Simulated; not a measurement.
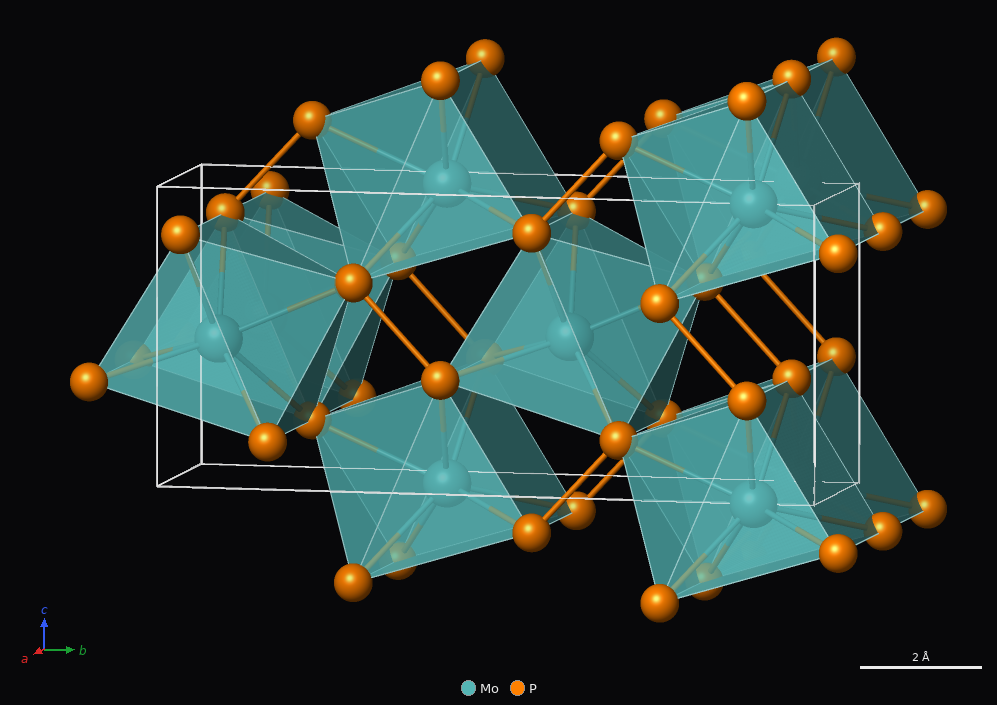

This polyhedral model is shown slightly off an axis. Thin lines show the conventional unit cell, with boundary atoms drawn in all their periodic places. Some neighbours outside the box are added.

MoP2, space group Cmc2_1 (No. 36), a = 3.161 Å, b = 11.225 Å, c = 5.007 Å, α = 90.00°, β = 90.00°, γ = 90.00°. Provenance: a structure listed in the Materials Project. Earlier steps of the study may have refined or changed the cell and positions. It was the input of a calculation with the program.

This one geometry was computed with an electronic-structure code (DFT, plane waves, PAW) at three levels of theory: LDA, PBE and r2SCAN.

Q: Which level gives the highest pressure at this volume, and what does that say about its equilibrium volume?

A: Highest: PBE (0.0 GPa), which points to the largest equilibrium volume. Lowest, with the smallest volume: LDA (-8.2 GPa). Levels within 0.5 GPa of each other can't be told apart.

Q: How does the band gap change with the level of theory?

A: All levels give a metal.

Q: Collect the results in a table.

A:
| level | cutoff (eV) | k-mesh of the run's cell | gap (eV) | pressure (GPa) |
| --- | --- | --- | --- | --- |
| LDA | 420 | 12×12×8 | metal | -8.2 |
| PBE | 420 | 12×12×8 | metal | 0.0 |
| r2SCAN | 500 | 12×12×8 | metal | -1.1 |

Gaps are taken on the k-mesh, the band path or extra points of each run.

Wall time of the runs with 6 atoms in the input: PBE single point, 2.4 min; LDA single point, 2.4 min; r2SCAN single point, 4.1 min. They ran on 2 threads of Arm Neoverse V2. Launch command: `dft run input.yaml --threads 2 --pin off --max-ram 5120MiB --backend cpu --events-out ev --progress --plain --runs-dir out`. This isn't a like-for-like benchmark. The hosts were shared with other jobs. The program was a development build.
